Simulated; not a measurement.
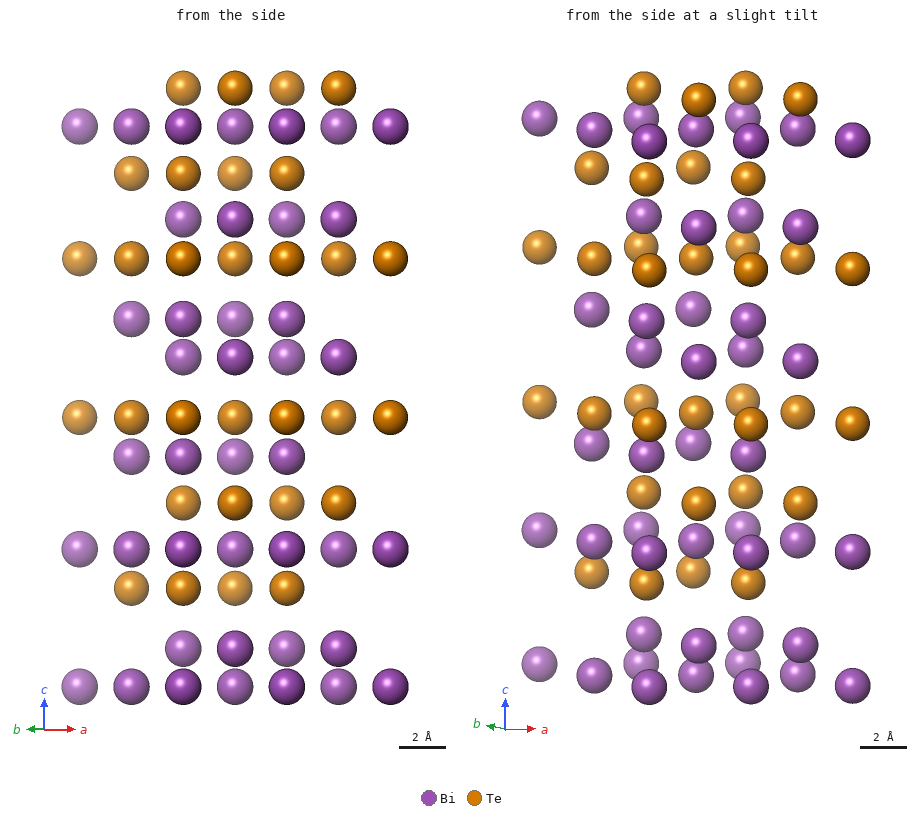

A spheres-only picture of a periodic slab, seen from the side and from the side at a slight tilt. The surface normal points up in side views; the vacuum is left out. 2×2 cells are drawn in the plane, with atoms at the edges repeated.

The cell holds 8 Bi, 6 Te. The slab was cut from bulk Bi4Te3 (R-3m).

Which atoms form the outer planes?

The top face ends in Te, the bottom face in Bi. The faces differ, so the slab can carry a dipole.

What is the slab's thickness, atom centre to atom centre?

About 26 Å from the lowest to the highest atom.

What layers make up the slab, from top to bottom?

14 planes: Te / Bi / Te / Bi / Te / Bi / Bi / Te / Bi / Te / Bi / Te / Bi / Bi.

Which (hkl) is this?

(0 0 1).

Results below were computed with DFT PBE, scalar-relativistic, plane waves, PAW; the settings were a cutoff energy of 420 eV, Brillouin-zone sampling on a 9×9×1 mesh, Gaussian smearing of 0.05 eV, no spin polarisation.

What is the work function on either side?

4.66 eV at the top and 4.27 eV at the bottom.

Provenance: a structure based on an entry of the Crystallography Open Database, from which, or from its relaxed cell, a slab was cut. The atoms were relaxed in a fixed cell with DFT PBE, scalar-relativistic, plane waves, PAW.

Time and hardware: the PBE relaxation behind this (14 atoms in its input) needed 2.3 min on 8 threads of Arm Neoverse V1, with a peak memory of 3.7 GiB. Launch command: `dft run input.yaml --threads 8 --pin off --max-ram 15360MiB --backend cpu --events-out ev --progress --plain --runs-dir out`. The host was shared with other jobs. The program was a development build.
